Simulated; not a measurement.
## Energy of V along a strain of the cell

System: V (I4/mmm, 1 atom in the cell).
Method: DFT, PBE, all-electron PAW with datasets made for the crystal, scalar-relativistic, spin-polarised.

The 6 runs differ only in the geometry, by a strain of the cell at fixed fractional positions. Against run 4, the strain is εzz = η. The structure derives from an entry of the Crystallography Open Database.

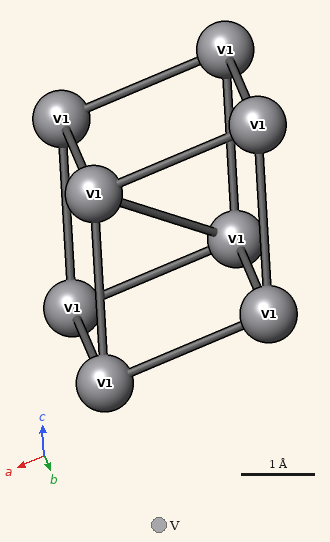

Figure 1. The structure of run 4 (ball-and-stick view of the cell of the calculation, seen at an oblique angle; atoms are numbered from 1 in the order of the input).

### Input of run 4
```yaml
crystal:
  lattice:
    - [-1.513, 1.513, 1.52813]
    - [1.513, -1.513, 1.52813]
    - [1.513, 1.513, -1.52813]
  atoms:
    - { symbol: V, position: [0.0, 0.0, 0.0], spin: 1.5 }
magnetization:
  spin_polarized: true
kpoints:
  mp_grid: { grid: [19, 19, 19] }
scf:
  occupations: { method: fermi_dirac, width: 0.03 }
hamiltonian:
  xc: pbe
  pseudopotentials: { kind: all_electron, datasets: crystal }
output:
  forces: true
  stress: true
  eigenvalues: true
  efg: { contact_densities: true }
```

Command:
```bash
dft run input.yaml --threads 1 --pin off --max-ram 3072MiB --backend cpu --events-out ev --progress --plain --runs-dir out
```

Run 3 differs from it as follows:
```diff
-    - [-1.513, 1.513, 1.52813]
-    - [1.513, -1.513, 1.52813]
-    - [1.513, 1.513, -1.52813]
+    - [-1.513, 1.513, 1.49787]
+    - [1.513, -1.513, 1.49787]
+    - [1.513, 1.513, -1.49787]
```

### Results, with one run withheld

```tsv
run	strain parameter η (%)	free energy per atom, from the lowest run given (meV)	pressure (GPa)
1	−3.9604	1.12	0.16
2	−2.9703	0.00	−1.73
3	−1.9802	?	?
4	0.0000	10.08	−6.74
5	0.9901	17.51	−8.22
6	1.9802	26.79	−9.61
```

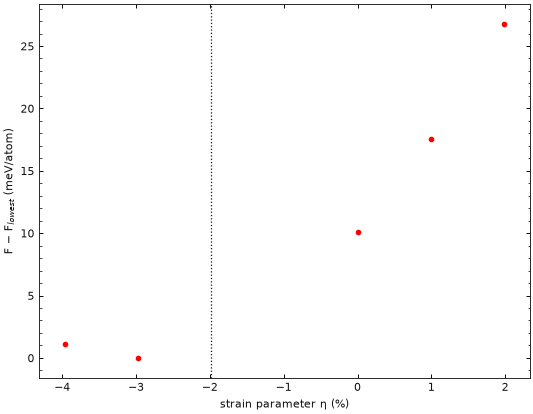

Figure 2. Free energy per atom of the runs given; the dotted line marks run 3.

Fit the runs given and predict run 3.

A cubic polynomial in the coordinate, fitted to the 5 runs given, misses them by under 0.01 meV per atom. With x = η + 0.7921, it reads F = 5.5327 + 4.92 x + 1.048 x² − 0.020572 x³ (meV per atom). At run 3 it gives 1.20 meV per atom, and the run itself gives 1.19. The fit has its minimum at η = −2.9964 %.

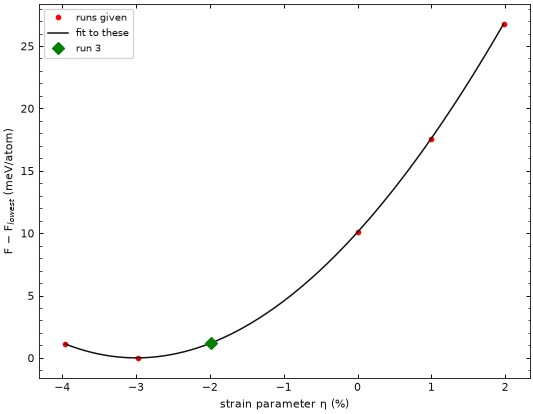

Figure 3. The fit and the withheld run.

### Output, shortened to warnings, some set-up lines, iterations and results (run 3)
```
WARN: the starting moments were not kept: the SCF closed with an absolute magnetisation of 1.5e-7 μB, where they sum to 1.5 μB in size (1 site). That is at most 0.1 of that sum. Measured as dr2_m measures the in/out step, that magnetisation stands 1.1e-14 eV from none, at or under the dr2_threshold of 3.1e-8 eV: it is no larger than a step whose dr2_m would equal this threshold. The system may …
Basis set: ecut = 280 eV, 141 PW (Γ), exchange–correlation on 30×30×30 points (8 copies of the dense FFT grid, shifted against one another)
Symmetry: 16 space group operations
k-points: 550 of 6859
Initial density: read from a saved state, or passed on in memory by an earlier SCF of this step, an earlier step, the calling program or the single point that the run made first
[...]
SCF iter   1: F=—  HF=-25832.107487 eV  |F-HF|=—  |Δ(HF+E_count)|=         —  Δρ=8.67e-3 (↑8.67e-3 ↓8.67e-3)  dr2=1.61e-2  dr2_m=3.08e-14  M=-0.000 μB ∫|m|=0.000 μB  β_m=0.30 …
SCF iter   2: F=—  HF=-25832.093898 eV  |F-HF|=—  |Δ(HF+E_count)|=   1.36e-2  Δρ=6.87e-3 (↑6.87e-3 ↓6.87e-3)  dr2=1.17e-2  dr2_m=2.38e-14  M=-0.000 μB ∫|m|=0.000 μB  β_m=0.56 …
SCF iter   3: F=—  HF=-25832.087279 eV  |F-HF|=—  |Δ(HF+E_count)|=   6.62e-3  Δρ=2.20e-3 (↑2.20e-3 ↓2.20e-3)  dr2=2.61e-3  dr2_m=9.04e-15  M=-0.000 μB ∫|m|=0.000 μB  β_m=0.46 …
SCF iter   4: F=—  HF=-25832.087436 eV  |F-HF|=—  |Δ(HF+E_count)|=   1.56e-4  Δρ=4.03e-4 (↑4.03e-4 ↓4.03e-4)  dr2=4.58e-5  dr2_m=7.45e-15  M=-0.000 μB ∫|m|=0.000 μB  β_m=0.46 …
SCF iter   5: F=—  HF=-25832.087470 eV  |F-HF|=—  |Δ(HF+E_count)|=   3.49e-5  Δρ=2.40e-4 (↑2.40e-4 ↓2.40e-4)  dr2=1.28e-5  dr2_m=5.63e-15  M=-0.000 μB ∫|m|=0.000 μB  β_m=0.73 …
SCF iter   6: F=—  HF=-25832.087491 eV  |F-HF|=—  |Δ(HF+E_count)|=   2.08e-5  Δρ=1.39e-5 (↑1.39e-5 ↓1.39e-5)  dr2=8.70e-8  dr2_m=2.09e-15  M=-0.000 μB ∫|m|=0.000 μB  β_m=0.86 …
SCF iter   7: F=-25832.087491 eV  HF=-25832.087491 eV  |F-HF|=4.55e-10  |Δ(HF+E_count)|=   1.51e-8  Δρ=1.20e-6 (↑1.20e-6 ↓1.20e-6)  dr2=3.51e-10  dr2_m=1.28e-15  M=-0.000 μB …
SCF 1 converged in 7 iterations: F = -25832.087490 eV  dr2 = 3.51e-10
  Residual-converged pass: ⟨swp⟩=3.1  Hψ=23300  notcnv=0  max |occ|·‖R‖ = 3.7e-6 eV (tolerance 3.7e-6 eV)  dr2=3.56e-10  dr2_m=1.28e-15  dr2_onsite=1.32e-9  max |Δocc| = 3.3e-10
SCF converged after 7 iterations
Magnetization: -0.0000 μB (6.5000 up, 6.5000 down)
Absolute magnetization: 0.0000 μB (∫|ρ↑−ρ↓|)
Spin contamination: -0.0688 ħ² per cell (⟨S²⟩ above its minimum at these occupations)
Per-site moments (μB) at R_I (Å): [(-1.2132402074337388e-7, 1.0774032955940365)]
Free energy (F): -25832.087490 eV
Harris-Foulkes:  -25832.087490 eV  (|F-HF|=4.55e-10)
Internal energy: -25832.082120 eV  (E = F + TS)
E sigma→0 (E₀):  -25832.084805 eV
Entropy (-TS):   -0.005370 eV (-5.370 meV/atom)
Past the cutoff: the bands carry plane waves up to 1.75 times it, of which those up to 1.5 times it add -0.000847 eV an atom, each by itself; the spheres take 0.000178 eV an atom off the energy for waves past 1.75 times it
By the cutoff:   a pressure is off by up to 0.007 GPa (1.2 times the spheres' own share and the shells' term, over an atom's volume, and 0.004 GPa: a bound that held against runs at twice the plane waves)
Past the cutoffs: a stress includes 0.0009 GPa for waves and charges beyond them, in addition to the slope of what the spheres take
In the spheres:  the bands' charges fall short by 5.1e-7 e at most (sound up to 1e-3)
Fermi energy:    16.698886 eV
--- Per-component energies (eV) ---
  E_band       = -142.306671
  E_kinetic    = 125.268022
  E_local      = -670.535634  (includes V_loc(G=0)·N_el)
  E_nonlocal   = -74.044129
  E_hartree    = 359.657384
  E_xc         = -47.314037
  E_vxc        = -61.718054  (∫ρ·V_xc dr)
  E_paw        = -26281.165008  (= ΣΔE_a)
  E_vpaw       = -2404.904555  (= ΣTr[D̂ρ^β])
  E_ewald      = -1468.262117
  E_smearing   = -0.005370  (= −TS)
  E_closure    = 2224.313398  (closes the sum)
  Σ components = -25832.087490   (vs F -25832.087490, Δ=0.00e0)
  The terms above E_closure are by the made datasets' own strengths, without shells solved beside the bands.
--- Forces (eV/Å), atoms counted from 1 ---
  atom   1  V     -0.00000000     0.00000000    -0.00000000
  max |Σ_I F_I| component: 1.17e-31 eV/Å
--- Stress (GPa, compression-positive) ---
       -3.920079      -0.000000      -0.000000
       -0.000000      -3.920079       0.000000
       -0.000000       0.000000      -2.668033
  P = ⅓ Tr σ = -3.5027 GPa (-35.027 kbar)
--- PAW observables at the nuclei: V_zz in 10²¹ V/m², potentials from the cell's mean, atoms counted from 1 ---
  atom   1  V  V_zz =    -0.080598   η = 0.0000   by run symmetry: allowed
            electrostatic potential = -2697.373192 V   contact ρ = 66061.586969 e/Å³   contact ρ_s (e/Å³): all electrons +0.000000, valence -0.000000
```

Warnings of the run: starting moments were lost or changed.

Timing: 6 timed runs behind this took 39 to 40 s of wall time each (median 40 s), on one thread of Intel Xeon Platinum 8488C (Sapphire Rapids). The hosts were shared with other jobs. The program was a development build.
